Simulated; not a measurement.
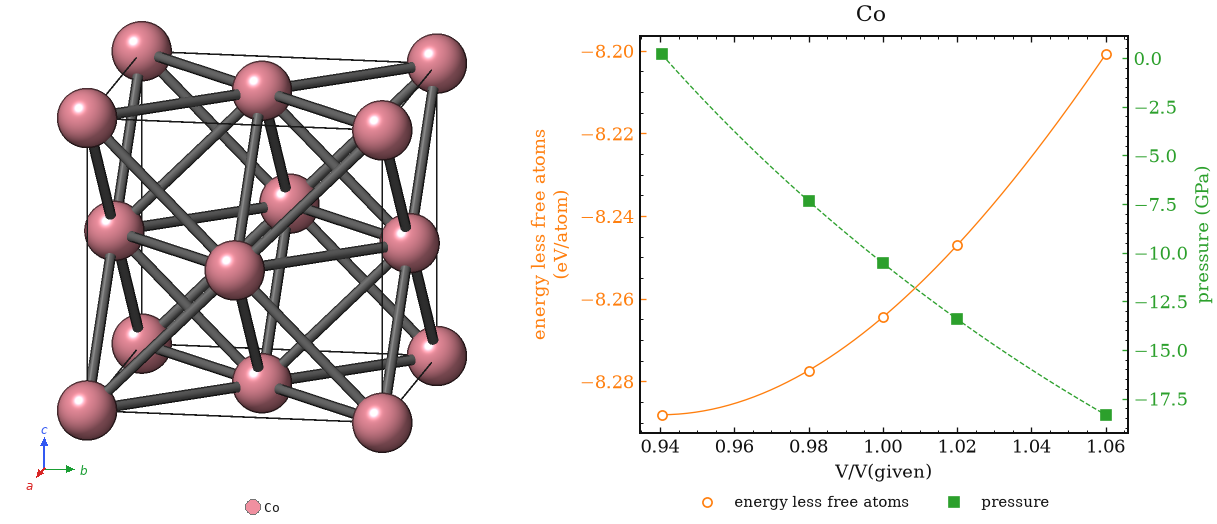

The plot gives the computed energy less free atoms and pressure against V/V(given) for Co, space group Fm-3m (No. 225). The conventional cell is drawn beside the plot.

Structure:
```xyz
1
Lattice="0.0000 1.7957 1.7957 1.7957 0.0000 1.7957 1.7957 1.7957 0.0000" Properties=species:S:1:pos:R:3 pbc="T T T"
Co    0.0000    0.0000    0.0000
```

How it was computed, with an electronic-structure code: periodic Kohn-Sham DFT of a crystal at fixed atoms, scaled to the stated factor times the given cell; pressure positive in compression, energy less spherical unpolarised free atoms. Level: PBE, collinear spin. The state reached is ferromagnetic.

- method: all-electron LAPW
- relativity: scalar
- k mesh: 16×16×16
- occupations: Fermi–Dirac
- smearing width: 0.08 eV
- basis error target: 1 (meV/atom)
- nucleus: Gaussian

V(given) is 11.58 Å³/atom.

Question: How does the energy less free atoms vary with V/V(given)?

Answer: It rises from −8.2881 eV/atom at V/V(given) 0.941 to −8.2009 eV/atom at 1.060.

Question: Read off the course of the pressure.

Answer: It falls from 0.2 GPa at V/V(given) 0.941 to −18.3 GPa at 1.060, and changes sign near 0.941.

Question: What does the calculation give for the volume at zero pressure from a fit of the pressures?

Answer: 10.9 Å³/atom.

Question: What does the calculation give for the bulk modulus from that fit?

Answer: 195 GPa.

Limits of the calculation: the moment on Co can depend on the start.

Time and hardware: 5 timed runs behind this needed 18 to 62 s of wall time each (median 20 s), on one thread (processor not recorded). The program was a development build.
